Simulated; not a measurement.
Read the following structure.

```
Al Ru
1.0
     4.70672    0.00000    0.00000
     0.00000    7.97901    0.00000
     0.00000    0.00000    8.78291
Al Ru
16 8
Cartesian
  3.5300 4.6202 6.5872
  3.5300 7.3483 6.5872
  2.3534 5.3536 4.3915
  2.3534 2.6255 4.3915
  3.5300 0.6307 2.1957
  3.5300 3.3588 2.1957
  2.3534 1.3640 0.0000
  2.3534 6.6150 0.0000
  1.1767 4.6202 2.1957
  1.1767 7.3483 2.1957
  0.0000 5.3536 0.0000
  0.0000 2.6255 0.0000
  1.1767 0.6307 6.5872
  1.1767 3.3588 6.5872
  0.0000 1.3640 4.3915
  0.0000 6.6150 4.3915
  3.5300 1.9948 6.5872
  2.3534 0.0000 4.3915
  3.5300 5.9843 2.1957
  2.3534 3.9895 0.0000
  1.1767 1.9948 2.1957
  0.0000 0.0000 0.0000
  1.1767 5.9843 6.5872
  0.0000 3.9895 4.3915
```

Q: Work out the structure from the coordinates.

A: Its composition is Al2Ru. The space group is Fddd (No. 70); the lattice is face-centred orthorhombic. It has 24 atoms to the cell (16 Al, 8 Ru). Each Al has five Al and five Ru (2.60 to 2.73 Å to Al, 2.57 to 2.72 Å to Ru). Ru is linked to ten Al at 2.57 to 2.72 Å. Not all metal-metal contacts are counted. The bonds build a three-dimensional framework.

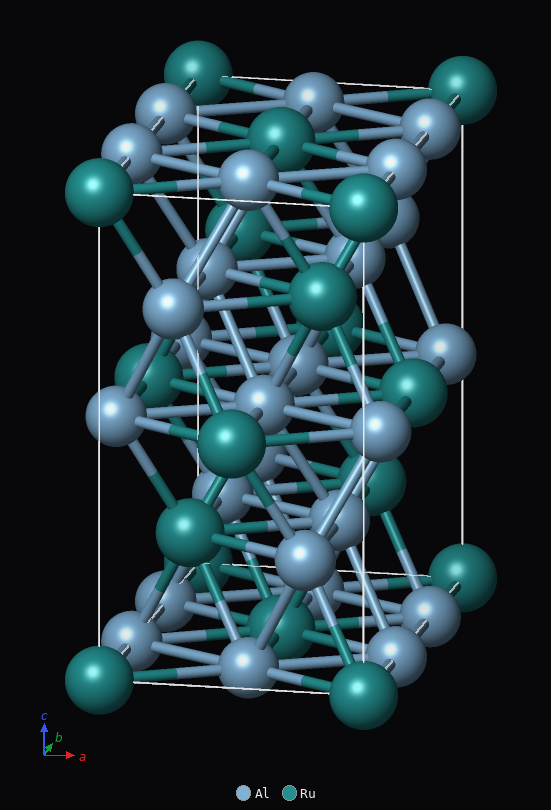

Ball-and-stick representation of a periodic structure, projected slightly off an axis. The parallelepiped is the conventional unit cell. Colours: aluminium light blue, ruthenium teal.

Origin of the cell: a structure listed in the Materials Project. It was relaxed with DFT r2SCAN, scalar-relativistic, plane waves, PAW.

Run time: a run of the r2SCAN cell relaxation behind this (6 atoms in its input) needed 75 s of wall time on one thread of Intel Xeon 6975P-C (Granite Rapids), with a peak memory of 0.95 GiB. Launch command: `dft run input.yaml --threads 1 --pin off --max-ram 2560MiB --backend cpu --events-out ev --progress --plain --runs-dir out`. The host was shared, so the time is rough. The program was a development build.
